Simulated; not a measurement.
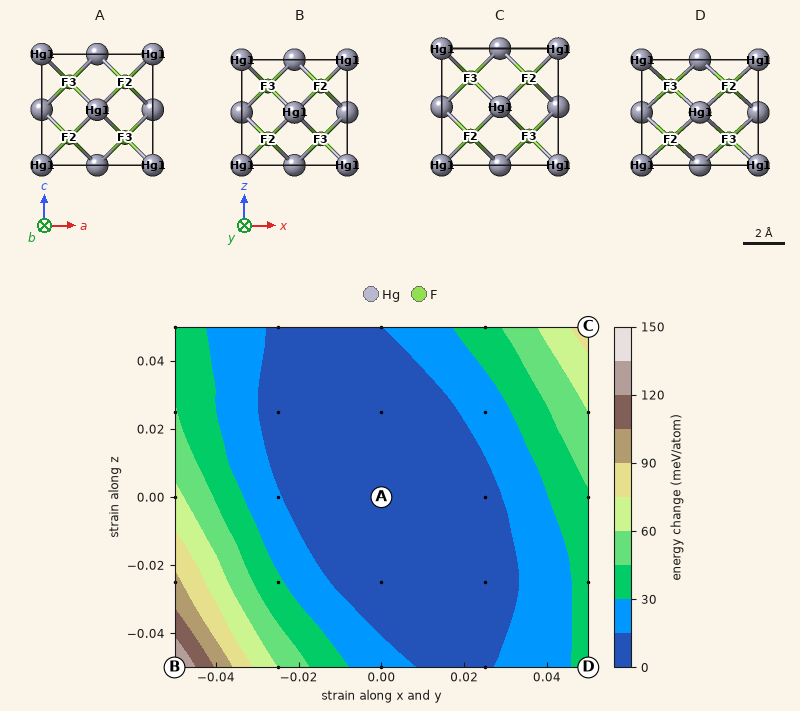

A scan of solid HgF$_{2}$ (Fm-3m): the cell is strained equally along x and y and separately along z, with the atoms kept at their fractional coordinates. x, y and z are the Cartesian axes of the input. The map is interpolated between the computed points (dots). The lettered frames are marked on it. A ball-and-stick model of the conventional cell (4 times the calculation's cell), seen along the b axis. Lengths and directions refer to the drawn axes.

All numbers below come from DFT r2SCAN, scalar-relativistic, plane waves, PAW. Set-up: plane-wave cutoff 500 eV; k-point mesh 8 × 8 × 8; occupations gaussian; smearing width 0.05 eV; no spin polarisation. Energies (free energies at the smearing named) are counted from the cell as listed in its source, which wasn't relaxed.

### Where is the lowest point of the map, and what else does it tell?

In pairs of (strain along x and y; strain along z): the lowest computed point lies at (0.000, 0.000) (0.0 meV/atom), the highest at (−0.050, −0.050) (136.2 meV/atom). The valley is tilted: raising the in-plane strain is made harder by raising the strain along z (cross term 0.58 of the geometric mean of the two curvatures). Over the ranges scanned the energy rises more along the first axis, the in-plane strain. The pressure runs from −10.5 GPa at (0.050, 0.050) to 24.5 GPa at (−0.050, −0.050). The frames lie at A (0.000, 0.000): 0.0 meV/atom, B (−0.050, −0.050): 136.2 meV/atom, C (0.050, 0.050): 82.6 meV/atom, D (0.050, −0.050): 33.3 meV/atom.

The computed points:

Rows: strain along x and y; columns: strain along z; values in meV/atom.

|  | −0.050 | −0.025 | 0.000 | 0.025 | 0.050 |
| --- | --- | --- | --- | --- | --- |
| −0.050 | 136.2 | 93.9 | 64.1 | 45.8 | 38.0 |
| −0.025 | 59.5 | 32.2 | 16.0 | 9.8 | 12.8 |
| 0.000 | 20.9 | 5.5 | 0.0 | 3.3 | 14.8 |
| 0.025 | 14.0 | 7.9 | 10.7 | 21.4 | 39.3 |
| 0.050 | 33.3 | 34.3 | 43.5 | 59.8 | 82.6 |

Run times: 25 of the runs behind this (r2SCAN single point; inputs of 3 atoms) took 4.6 to 11 s of wall time each (median 8.8 s), on one thread of Arm Neoverse V1. Launch command: `dft run input.yaml --threads 1 --pin off --max-ram 2560MiB --backend cpu --events-out ev --progress --plain --runs-dir out`. The hosts were shared with other jobs. The program was a development build.
